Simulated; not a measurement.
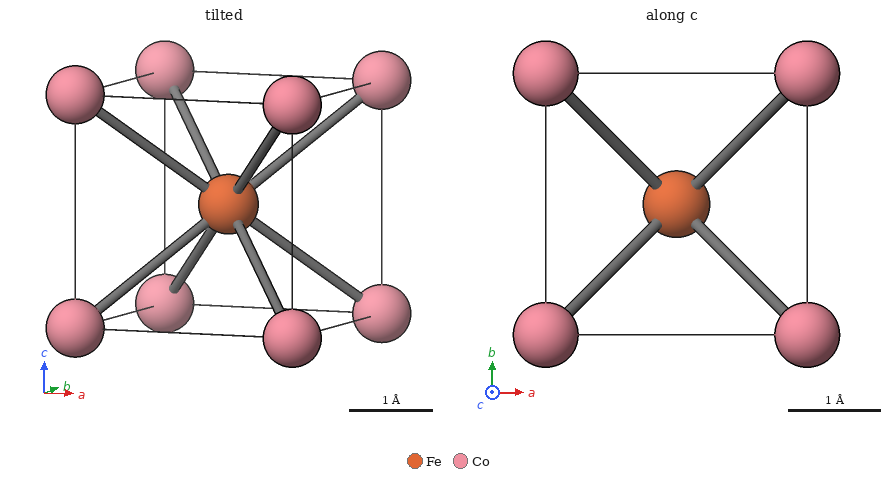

Drawn in the ball-and-stick manner and seen slightly off an axis and along the c axis. One conventional unit cell is framed, with atoms on its boundary repeated.

FeCo, caesium chloride (CsCl, B2) type, space group Pm-3m (No. 221), a = 2.857 Å, b = 2.857 Å, c = 2.857 Å, α = 90.00°, β = 90.00°, γ = 90.00°. The model was built from a structure as deposited in the Crystallography Open Database. Earlier steps of the study may have refined or changed the cell and positions. An electronic-structure calculation with the program was run on it.

This one geometry was computed with an electronic-structure code (DFT, plane waves, PAW) at four levels of theory: LDA with spin-orbit coupling, LDA, PBE and PBE with spin-orbit coupling.

Which level gives the highest pressure at this volume, and what does that say about its equilibrium volume?

Answer. Highest: PBE (-2.5 GPa) and PBE with spin-orbit coupling (-2.5 GPa), which points to the largest equilibrium volume. Lowest, with the smallest volume: LDA with spin-orbit coupling (-19.0 GPa) and LDA (-19.0 GPa). Levels within 0.5 GPa of each other can't be told apart.

How does the band gap change with the level of theory?

Answer. All levels give a metal.

Collect the results in a table.

Answer.
| level | cutoff (eV) | k-mesh of the run's cell | gap (eV) | pressure (GPa) | absolute moment (μB/atom) |
| --- | --- | --- | --- | --- | --- |
| LDA with spin-orbit coupling | 420 | 12×12×12 | metal | -19.0 | 2.33 |
| LDA | 420 | 12×12×12 | metal | -19.0 | 2.33 |
| PBE | 420 | 12×12×12 | metal | -2.5 | 2.41 |
| PBE with spin-orbit coupling | 420 | 12×12×12 | metal | -2.5 | 2.41 |

Gaps are taken on the k-mesh, the band path or extra points of each run.

Wall-clock times with 2 atoms in the input: PBE single point, 1.4 s on 8 threads; LDA single point, 2.3 s on 4 threads; PBE single point with spin-orbit coupling, 6.4 s on 8 threads; LDA single point with spin-orbit coupling, 18 s on 4 threads. They ran on AMD EPYC 7R43 (Zen 3) or Intel Xeon Platinum 8488C (Sapphire Rapids). The times give a sense of scale, and aren't a controlled comparison. The hosts were shared, and the program was a development build.
